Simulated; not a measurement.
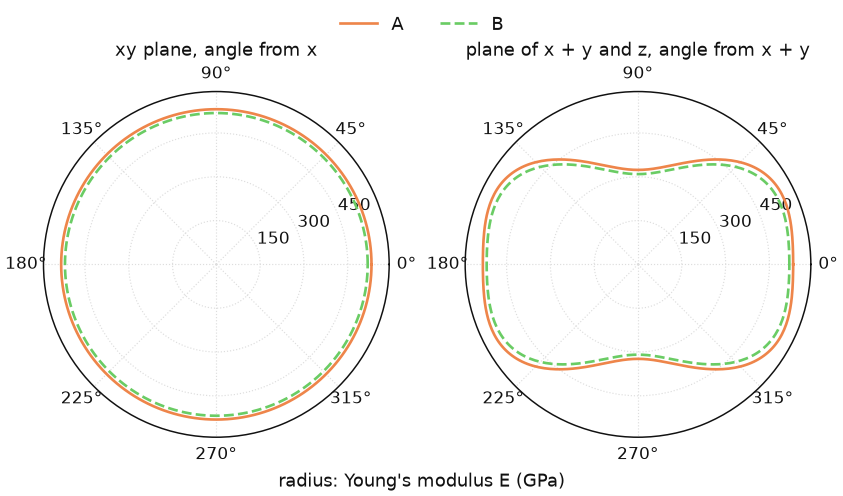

The figure compares two calculations of the directional Young's modulus. The first is for CrB₂, space group P6/mmm (No. 191).

Cell as given: a = 2.933 Å, b = 2.933 Å, c = 2.836 Å, α = 90.00°, β = 90.00°, γ = 120.00°; 3 atoms.

Computed with an electronic-structure code: elastic stress-strain coefficients at zero temperature from small strains of the given cell, Voigt order xx yy zz yz xz xy, Cartesian axes of the cell vectors; plane waves with PAW datasets, Γ-centred k mesh. Level: LDA, no spin polarisation.

wave cutoff 420 eV; k mesh 18×18×14; occupations Fermi–Dirac; smearing width 0.15 eV; ions relaxed; strain amplitude 0.005.

In the second, the cell is expanded by 1.2 % in volume, to 7.13 Å³/atom, with its shape relaxed.

Which of A and B is the second calculation, and what did the change do?

B. The bulk modulus falls from 345.5 to 329.3 GPa (−4.7 %), the shear modulus falls from 199.0 to 192.1 GPa (−3.5 %), the least Young's modulus over all directions falls from 323.5 to 309.1 GPa (−4.5 %) and the largest falls from 547.9 to 529.6 GPa (−3.3 %). The shift of the bulk modulus amounts to a pressure derivative K′ = −d ln K/d ln V of 3.97.

For both, limits of the calculation: metal sensitive to the k mesh; no spin polarisation, a magnetic state may lie lower.

Cost: of two timed runs behind this (LDA elastic-constant; inputs of 3 atoms), the shorter took 3.9 min of wall time and the longer 4 min, on one thread of Arm Neoverse V2. Launch command: `dft run input.yaml --threads 1 --pin off --max-ram 3072MiB --backend cpu --events-out ev --progress --plain --runs-dir out`. The hosts were shared with other jobs. The program was a development build.
